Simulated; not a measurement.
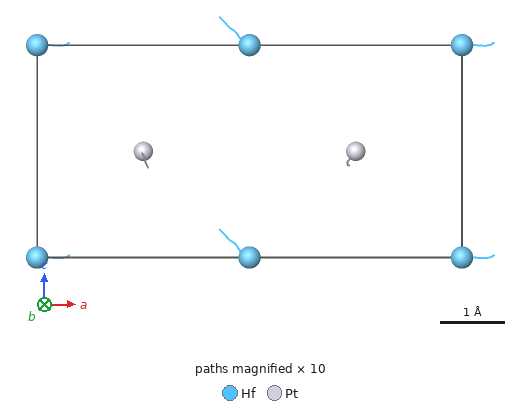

First-principles dynamics of a 4-atom cell of HfPt (set up in Pm-3m), 40 fs long. Lines trace each atom's path, in the colour of its element; spheres stand at the starting positions. The excursions are magnified 10 times. Seen along the b axis in the simulation cell.

The calculation used an electronic-structure code, DFT, PBE, PAW with the program's default frozen-core files, scalar-relativistic. Settings: plane-wave cutoff 420 eV; k-point mesh 3 × 6 × 6; Fermi-Dirac smearing 0.08 eV; Langevin thermostat (NVT); set temperature 300 K; time step 2 fs.

### Describe the motion.

Root-mean-square distances from the starting positions over the second half, with the common drift of all atoms taken out: Hf 0.06 Å, Pt 0.04 Å. The run lasts only 40 fs, too short to tell vibration from diffusion.

Run time: the run behind this (4 atoms in its input) needed 3.2 min of wall time on 2 threads of Arm Neoverse V2, with a peak memory of 0.54 GiB. The host was shared, so the time is rough. The program was a development build.
